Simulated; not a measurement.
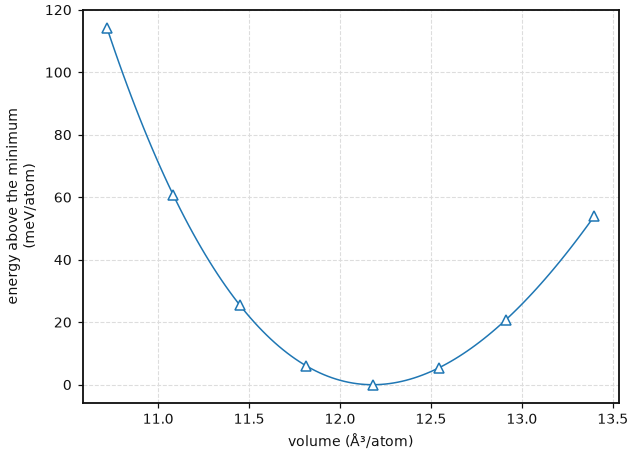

Figure. Energy above the minimum against volume for SrTiO₃, space group I4/mcm (No. 140).

A third-order Birch–Murnaghan fit gives V0 = 12.18 Å³/atom, B0 = 167 GPa and B′ = 4.2. The energy above the minimum is 114.3 meV/atom at volume 10.718 Å³/atom and 53.9 meV/atom at 13.398 Å³/atom; the lowest computed point is at volume 12.180 Å³/atom (0.0 meV/atom).

Computed with an electronic-structure code: third-order Birch-Murnaghan fit to density functional energies at scaled volumes of the given relaxed cell, shape and atoms relaxed at each volume (as far as symmetry leaves them free); energies count from the fitted minimum; plane waves with PAW datasets, Γ-centred k mesh. Level: PBE, no spin polarisation.

wave cutoff 420 eV; k mesh 8×8×8; occupations Gaussian; smearing width 0.02 eV.

Cell as given: a = 5.568 Å, b = 5.568 Å, c = 5.568 Å, α = 120.15°, β = 120.15°, γ = 89.74°; 10 atoms.

One of the inputs:
```
crystal:
  lattice:
    - [-2.7555, 2.7555, 3.898]
    - [2.7555, -2.7555, 3.898]
    - [2.7555, 2.7555, -3.898]
  atoms:
    - { symbol: Sr, position: [0.75, 0.25, 0.5] }
    - { symbol: Sr, position: [0.25, 0.75, 0.5] }
    - { symbol: Ti, position: [0.0, 0.0, 0.0] }
    - { symbol: Ti, position: [0.5, 0.5, 0.0] }
    - { symbol: O, position: [0.25, 0.25, 0.0] }
    - { symbol: O, position: [0.75, 0.75, 0.0] }
    - { symbol: O, position: [0.7451, 0.2451, 0.9902] }
    - { symbol: O, position: [0.2451, 0.2549, 0.5] }
    - { symbol: O, position: [0.2549, 0.7549, 0.0098] }
    - { symbol: O, position: [0.7549, 0.7451, 0.5] }
basis:
  ecutwfc: 420
kpoints:
  mp_grid: { grid: [8, 8, 8] }
hamiltonian:
  xc: pbe
scf:
  occupations: { method: gaussian, width: 0.02 }
output:
  forces: true
  stress: true
  eigenvalues: true
relax:
  adjacent_minimum: "off"
  f_tol: 0.005
  max_steps: 80
  cell: { stress_tol: 0.05 }
```

Launched with:
```bash
dft run input.yaml --threads 2 --pin off --max-ram 5120MiB --backend cpu --events-out ev --progress --plain --runs-dir out
```

Wall time of the runs with 10 atoms in the input, where recorded: PBE fixed-volume relaxation (7 runs), 24 to 57 s each; PBE cell relaxation, 1.9 min. They ran on 2 threads of Arm Neoverse V2. This isn't a like-for-like benchmark. The hosts were shared, so the times are rough. The program was a development build.
